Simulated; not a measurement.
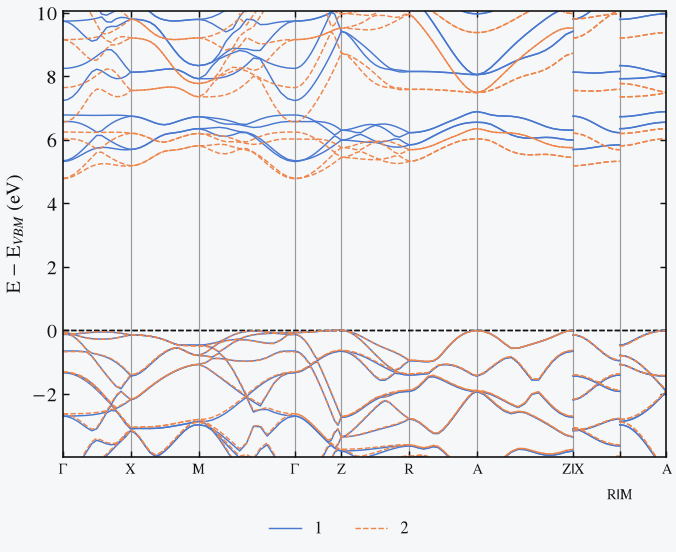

Band structures of HfO₂, space group P4_2/nmc (No. 137), 6 atoms in the cell (a = 3.558 Å, c = 5.172 Å (tetragonal axes)), by two methods on the same cell. Each is counted from its own valence-band top.

Which curve is which? The methods: r2SCAN, PBE.

Answer. 1 is r2SCAN; 2 is PBE. r2SCAN gives a gap of 5.31 eV along the path and PBE gives a gap of 4.77 eV along the path.

Settings. r2SCAN: built-in PAW, no spin polarisation, no spin-orbit coupling, 8×8×5 k mesh, 500 eV cutoff, Fermi-Dirac smearing of 0.05 eV. PBE: built-in PAW, no spin polarisation, no spin-orbit coupling, 8×8×5 k mesh, 420 eV cutoff, Fermi-Dirac smearing of 0.05 eV.

The cell is at 4 GPa in r2SCAN and 10 GPa in PBE. Spin-orbit coupling is left out, which matters for Hf. LDA, GGA and most meta-GGA functionals understate gaps. The usual form of HfO2 is monoclinic. r2SCAN: the PAW data sets were made with another functional.

Wall times with 6 atoms in the input: PBE band structure, 14 s on 2 threads of Arm Neoverse V1; r2SCAN band structure, 44 s on 2 threads of Intel Xeon at 2.5 GHz (Skylake/Cascade Lake). Each time covers all that its run computed. The hosts were shared with other jobs. The program was a development build.
